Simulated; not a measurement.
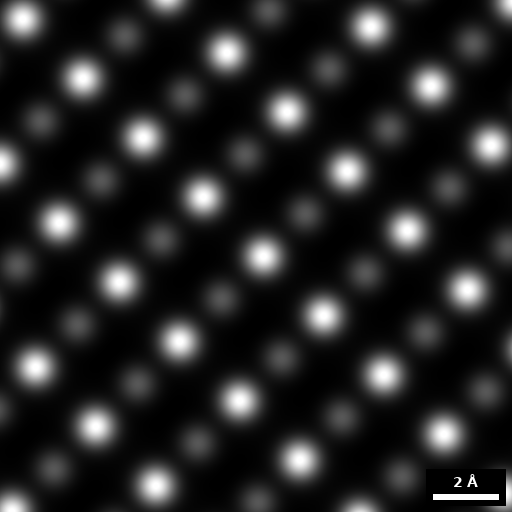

Z-contrast image of PrZn (Pm-3m, No. 221). The image is simulated as a sum over atoms of Z^1.6, blurred by a 0.92 Å probe (no channelling). The probe carries 25 % of its weight in a tail 2.5 times as wide. Structure: the geometry given to an electronic-structure calculation, possibly off equilibrium.

```yaml
crystal:
  lattice:
    - [3.68400, 0.00000, 0.00000]
    - [0.00000, 3.68400, 0.00000]
    - [0.00000, 0.00000, 3.68400]
  atoms:
    - { symbol: Zn, position: [0.50000, 0.50000, 0.50000] }
    - { symbol: Pr, position: [0.00000, 0.00000, 0.00000] }
```

Question: Which beam direction gives this image, [221], [110], [210] or [111]? (Directions equivalent by symmetry count as one.)

Answer: [110]. The projected cells are 1.74 × 2.75 Å, 108° for [221]; 2.60 × 3.68 Å, 90° for [110]; 1.65 × 3.68 Å, 90° for [210]; 3.01 × 3.01 Å, 120° for [111], and the image repeats as the [110] one does.

Run time: the calculation behind this (2 atoms in its input) took 11 s of wall time on 2 threads (processor not recorded). The program was a development build.
